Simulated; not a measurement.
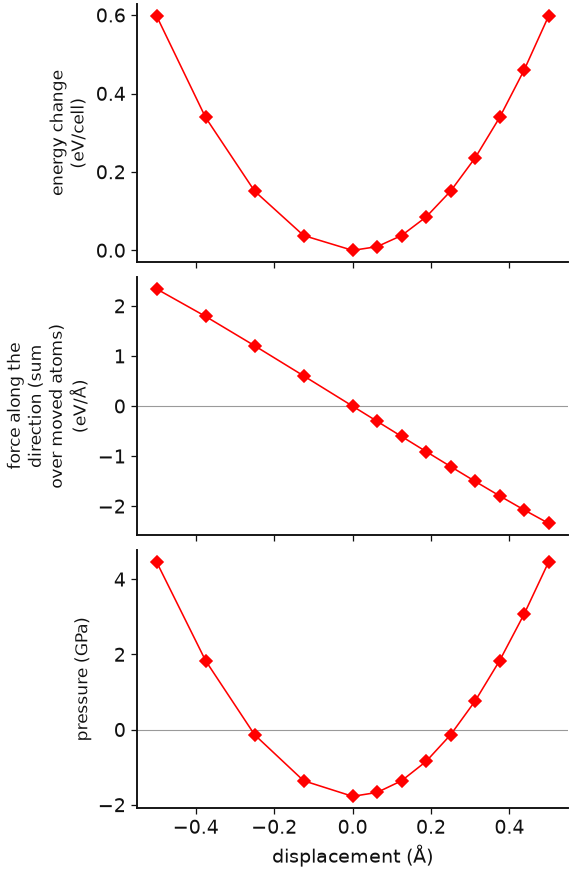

Figure. Energy change, force along the direction (sum over moved atoms) and pressure against displacement for ScAl, space group Pm-3m (No. 221).

The points at displacement −0.375, −0.125, 0.25 and 0.5 follow from computed ones by symmetry.

The energy rises on both sides of the starting structure, which is therefore the lowest of these points. The energy change is 0.5979 eV/cell at displacement −0.5000 Å and 0.5979 eV/cell at 0.5000 Å; the lowest computed point is at displacement 0.0000 Å (0.0000 eV/cell), and no other minimum shows. The force along the direction (sum over moved atoms) falls from 2.34 eV/Å at displacement −0.5000 Å to −2.34 eV/Å at 0.5000 Å, and changes sign near 0.00 Å. The pressure goes from 4.461 GPa at displacement −0.5000 Å to 4.461 GPa at 0.5000 Å, not monotonically, with a low of −1.773 GPa at 0.0000 Å, and changes sign near −0.26 Å and 0.26 Å. The harmonic force constant k (E = k x²/2 near the start) is 4.85 eV/Å².

Method: all atoms of one element of a crystal moved along a line, all else fixed, by plane-wave density functional theory with PAW datasets, free energies less that of the undisturbed cell, pressure positive in compression; scalar-relativistic. Level: PBEsol, no spin polarisation.

```tsv
setting	value
wave cutoff	420 eV
k mesh	14×14×14
occupations	Gaussian
smearing width	0.15 eV
k shift	(0, 0, 0) (mesh steps)
start	as given
moved element	Sc
direction	(0, 0, 1) (Cartesian unit vector)
```

The given structure:
```xyz
2
Lattice="3.3703 0.0000 0.0000 0.0000 3.3703 0.0000 0.0000 0.0000 3.3703" Properties=species:S:1:pos:R:3 pbc="T T T"
Sc    1.6852    1.6852    1.6852
Al    0.0000    0.0000    0.0000
```

Caveats: reference crystal is not relaxed.

Cost: 9 of the runs behind this (PBEsol single point; inputs of 2 atoms) took 6.4 to 10 s of wall time each (median 7.9 s), on one thread of AMD EPYC 7R43 (Zen 3) or Intel Xeon at 2.5 GHz (Skylake/Cascade Lake). Launch command: `dft run input.yaml --threads 1 --pin off --max-ram 2560MiB --backend cpu --events-out ev --progress --plain --runs-dir out`. The hosts were shared, and the program was a development build.
